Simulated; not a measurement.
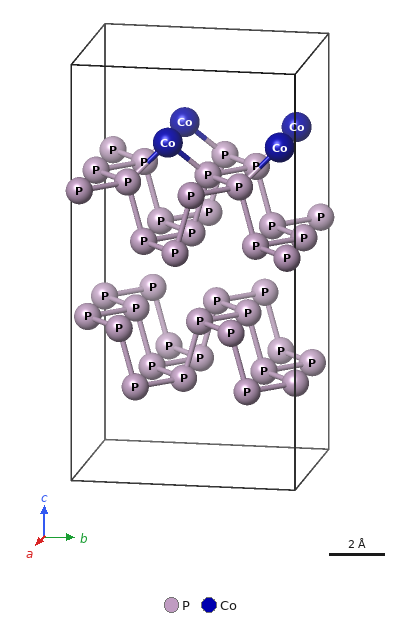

The structure (ball-and-stick view of the 2 × 2 repeat of the cell, with the vacuum cut short, seen slightly off an axis). An atom can appear more than once, as a periodic image.

**Run report: CoP₈, single-point calculation (part 1 of 2)**

- system: CoP₈ (slab, 9 atoms in the cell)
- method: DFT, PBE, dispersion d3bj, plane waves, PAW, spin-polarised

The structure derives from an entry of the Crystallography Open Database. Some settings of this run were made unusual or wrong on purpose.

The input:
```yaml
crystal:
  lattice:
    - [3.3225242313, 0.0, 0.0]
    - [0.0, 4.1668624744, 0.0]
    - [0.0, 0.0, 26.2641152327]
  atoms:
    - { symbol: P, position: [0.5, 0.9280971917, 0.3236354975] }
    - { symbol: P, position: [0.0, 0.5719028083, 0.3236354975] }
    - { symbol: P, position: [0.5, 0.0719028083, 0.4061950987] }
    - { symbol: P, position: [0.0, 0.4280971917, 0.4061950987] }
    - { symbol: P, position: [-3.39837e-05, 0.9278259095, 0.5172316015] }
    - { symbol: P, position: [0.5000339837, 0.5721740905, 0.5172316015] }
    - { symbol: P, position: [0.0031179865, 0.0722463937, 0.6010284557] }
    - { symbol: P, position: [0.4968820135, 0.4277536063, 0.6010284557] }
    - { symbol: Co, position: [0.25, 0.75, 0.6524060479], spin: 3.0 }
basis:
  ecutwfc: 420
kpoints:
  mp_grid: { grid: [9, 7, 1] }
hamiltonian:
  xc: pbe
  dispersion: d3bj
scf:
  occupations: { method: gaussian, width: 0.1 }
  convergence: { dr2_threshold: 1.0e-16 }
  max_iter: 50
output:
  forces: true
  eigenvalues: true
magnetization:
  spin_polarized: true
efield:
  axis: 3
  dipole_correction: true
  ramp_width: 0.04
```

Machine: 2 threads of Arm Neoverse V2, 24 GiB of memory available, shared host.

Launched with:
```bash
dft run input.yaml --threads 2 --pin off --max-ram 5120MiB --backend cpu --events-out ev --progress --plain --runs-dir out
```

Log:
```
Engine: dft, aarch64-unknown-linux-gnu
Pseudopotentials: kind: paw
Pseudopotential: P, paw, valence charge 5, recommended cutoff 420 eV (normal), P.paw
Pseudopotential: Co, paw, valence charge 17, recommended cutoff 420 eV (normal), Co.paw
Functional definition: PBE
  parameter kappa = 0.804
  parameter beta = 0.06672455060314922
  exchange = pbe_x(kappa = kappa, mu = beta*pi^2/3)
  correlation = pbe_c(beta = beta)
Crystal: 9 atoms, lattice volume = 363.614 Å³
Basis set: ecut = 420 eV, 7065 PW (Γ), exchange–correlation on 48×60×360 points (8 copies of the dense FFT grid, shifted against one another)
Bands: 39, of which v1, the nominal top of the filled ones, is band 29 counted from 1 (28 counted from 0)
Symmetry: 2 space group operations
k-points: 32 of 63
Non-local potential: P, projectors of the file, l = 0: 2, l = 1: 2, l = 2: 2
Non-local potential: Co, projectors of the file, l = 0: 3, l = 1: 2, l = 2: 3, l = 3: 1
PAW form: soft (Blöchl's): semilocal exchange-correlation on the pseudo side does not see the compensation charge
PAW one-centre angular grid: P, 110 points (default); XC on 64 Gauss nodes
PAW one-centre angular grid: Co, 590 points (default); XC on 64 Gauss nodes
Starting moments: Σ|m| = 3 μB on 1 of 9 sites
Initial wavefunctions: pseudopotential atomic-orbital guess
Functional: x = pbe(κ = 0.804, μ = 0.2195149727645171), c = pbe(β = 0.06672455060314922)
```

Timing: the run behind this (9 atoms in its input) took 90 s (wall time) on 2 threads of Arm Neoverse V2. The machine was shared with other jobs. The program was a development build.
